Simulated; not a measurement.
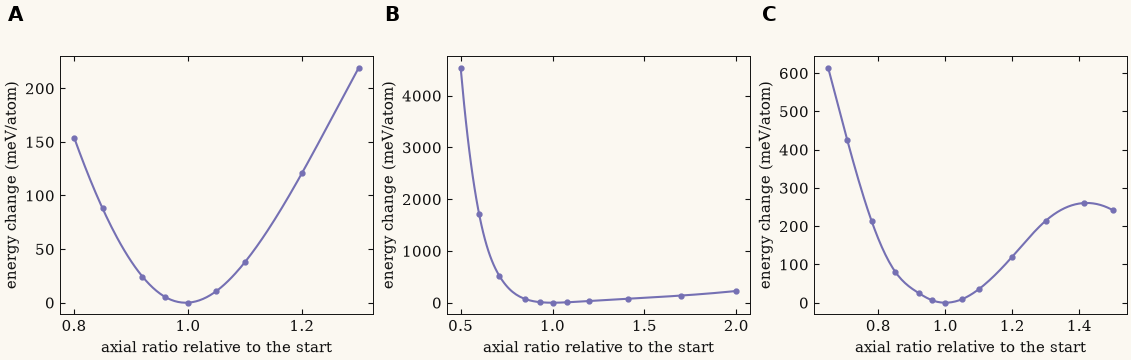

Each panel shows the energy change against relative axial ratio for one of these solids: SrCl₂, Fm-3m (No. 225), 28.2 Å³/atom, path trigonal; Ta, Im-3m (No. 229), 18.0 Å³/atom, path tetragonal; Ti, P6_3/mmc (No. 194), 17.7 Å³/atom, path axial.

How it was computed, with an electronic-structure code: deformation of a crystal at fixed volume, lengths along the axis scaled against those across it, fractional coordinates fixed, by plane-wave density functional theory with PAW datasets, free energies less that of the undisturbed cell, pressure positive in compression; scalar-relativistic. Level: PBE, no spin polarisation.

Q: Which panel belongs to which solid?

A: A is Ti (energy change from 0 meV/atom to 219 meV/atom); B is SrCl₂ (energy change from 0 meV/atom to 4543 meV/atom); C is Ta (energy change from 0 meV/atom to 614 meV/atom).

For SrCl₂, limits of the calculation: reference crystal is not relaxed.

For Ta, limits of the calculation: reference crystal is not relaxed.

For Ti, limits of the calculation: reference crystal is not relaxed; the atomic fractions, and in a volume scan the shape, are frozen while scaling, which makes layered, chain and framework solids too stiff.

Timing: 33 of the runs behind this (PBE single point) took 0.84 to 12 s of wall time each (median 6.7 s), on one thread of various Arm Neoverse and Intel Xeon processors. Launch command: `dft run input.yaml --threads 1 --pin off --max-ram 2560MiB --backend cpu --events-out ev --progress --plain --runs-dir out`. The hosts were shared, so the times are rough. The program was a development build.
